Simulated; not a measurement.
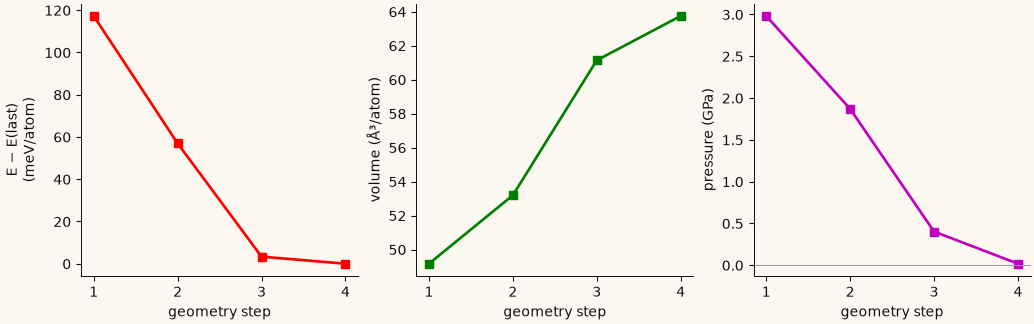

History of a geometry optimisation. The run: Ba (Fm-3m, 1 atom in the cell), by DFT PBE, scalar-relativistic, plane waves, PAW; cutoff 420 eV, 12×12×12 k-mesh, Gaussian smearing of 0.1 eV. Atoms and cell relax. A closing SCF on a freshly chosen basis isn't drawn.

The optimisation met its thresholds at geometry 4, counting the start as the first. The energy fell by about 120 meV/atom from the first step to the last. All forces vanish by symmetry, so only the cell moves. The volume grows from 49.2 to 63.7 Å³ per atom (+30 %), as the pressure goes from 3 GPa to about 0 GPa.

Run time: the PBE cell relaxation behind this needed 25 s on one thread (processor not recorded). The program was a development build.
